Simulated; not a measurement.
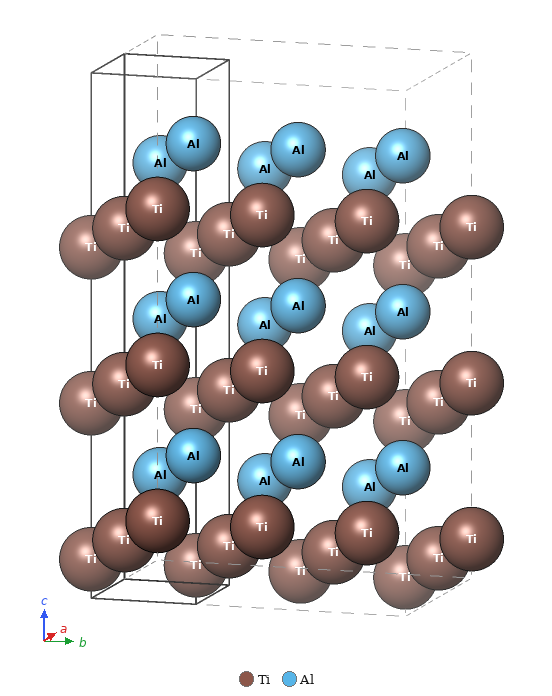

Shown here is a spheres-only view of the crystal, taken from a general direction. A 2×3×1 array of cells is drawn; the conventional unit cell has the solid edges.

The solid is TiAl. It is primitive tetragonal, space group P4mm (No. 99). The cell comprises 3 formula units: 3 Ti, 3 Al. Ti takes three kinds of site: 1a with eight Al and four Ti in a cuboctahedral arrangement; 1a with four Ti and four Al; 1a with eight Al and four Ti in a cuboctahedral arrangement. Al takes three kinds of site: 1b with four Ti and four Al; 1b with eight Ti and four Al in a cuboctahedral arrangement; 1b with eight Ti and four Al in a cuboctahedral arrangement.

The initial geometry was a structure as deposited in the Crystallography Open Database. The crystal was then opened or pressed together across a cut. A calculation with the program used it as input.

Timing: a run of the PBE single point behind this (6 atoms in its input) took 42 s on 2 threads of Arm Neoverse V1, with a peak memory of 0.69 GiB. The host was shared, so the time is rough. The program was a development build.
